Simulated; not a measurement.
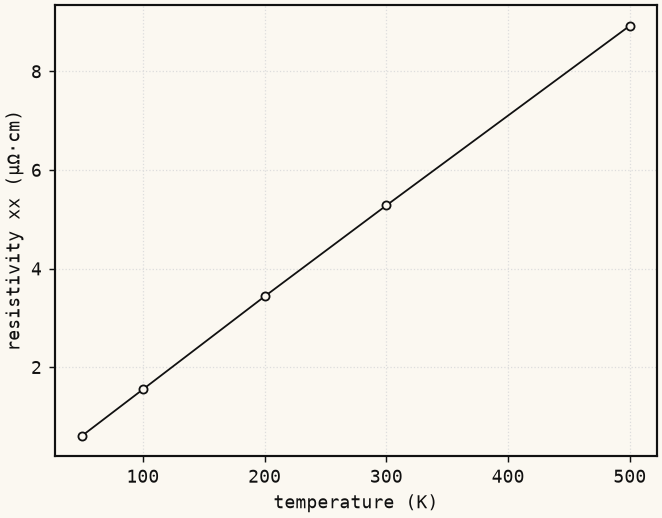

The plot gives the computed resistivity xx against temperature for MgAu, space group Pm-3m (No. 221).

Cell as given: a = 3.257 Å, b = 3.257 Å, c = 3.257 Å, α = 90.00°, β = 90.00°, γ = 90.00°; 2 atoms.

Calculation: plane-wave density functional theory, PAW datasets, Methfessel-Paxton smearing 0.2 eV: resistivity and Hall coefficient from the Boltzmann equation with scattering by harmonic phonons alone, displaced supercell. Level: PBEsol, no spin polarisation.

| setting | value |
| --- | --- |
| PAW set | soft_2 |
| wave cutoff | 420 eV |
| k mesh | 10×10×10 |
| supercell | (2, 2, 2) |
| fine mesh | 20×20×20 |

The resistivity zz equals the resistivity xx.

### Read off the course of the resistivity xx.

It rises from 0.606 μΩ·cm at temperature 50 K to 8.926 μΩ·cm at 500 K.

### What does the calculation give for the transport lambda xx?

0.363.

### What does the calculation give for the transport lambda zz?

0.363.

### What does the calculation give for the plasma energy xx?

8.75 eV.

Note: no spin-orbit coupling, which matters for these elements; not converged in the fine mesh; small supercell, couplings not converged in it.

Cost: the PBEsol phonon run behind this took 38 s (wall time) on 8 threads of Arm Neoverse V1, with a peak memory of 2.3 GiB. Launch command: `dft run input.yaml --threads 8 --pin off --max-ram 15360MiB --backend cpu --events-out ev --progress --plain --runs-dir out`. The host was shared, and the program was a development build.
